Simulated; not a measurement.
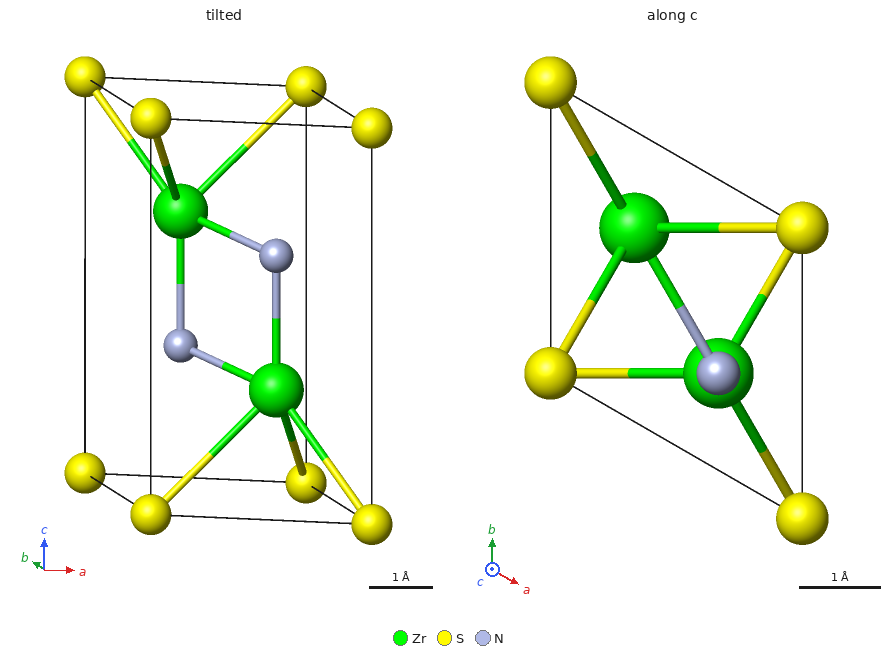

Shown here is a ball-and-stick view of the crystal, taken slightly off an axis and along the c axis. Thin lines show the conventional unit cell, with boundary atoms drawn in all their periodic places. Cell: a = 3.63 Å, b = 3.63 Å, c = 6.45 Å, α = 90.00°, β = 90.00°, γ = 120.00°.

It goes back to a structure as deposited in the Crystallography Open Database. Earlier steps of the study may have refined or changed the cell and positions. The program was used for an electronic-structure calculation on it.

Question: What structure is drawn here?

Answer: Chemical formula Zr₂SN₂. Space group: P-3m1 (No. 164). Lattice: primitive hexagonal. The cell comprises 1 formula unit: 2 Zr, 1 S, 2 N. Zr is linked to four N and three S (about 2.2 Å to N, 2.8 Å to S). The S atoms are each bonded to six Zr in a distorted octahedral arrangement at about 2.8 Å. About every N there are four Zr in a distorted tetrahedral arrangement at about 2.1 Å. Not all metal-metal contacts are counted. The bonds build a three-dimensional framework.

Results below were computed with an electronic-structure code, DFT PBE, scalar-relativistic, plane waves, PAW; the settings were an energy cutoff of 420 eV, a 12×12×6 k-point grid, Gaussian smearing of 0.02 eV, no spin polarisation.

Question: What is the electronic character?

Answer: A semiconductor at this level, with a gap of 0.60 eV, indirect.

Question: What does a Bader analysis give?

Answer: Zr +2.25 e; S -1.25 e; N -1.62 e.

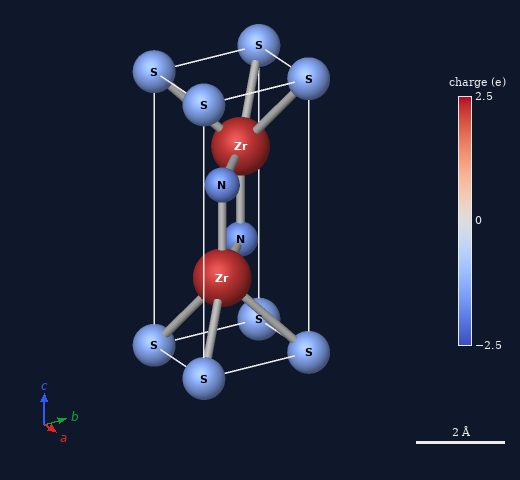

The atoms coloured by those charges. The run's cell of 5 atoms is drawn.

Question: Is the structure in equilibrium?

Answer: Yes. All forces vanish to within 0.01 eV/Å. The pressure is 0.0 GPa, close to zero.

Time and hardware: the PBE single point behind this (5 atoms in its input) took 70 s on one thread (processor not recorded). The program was a development build.
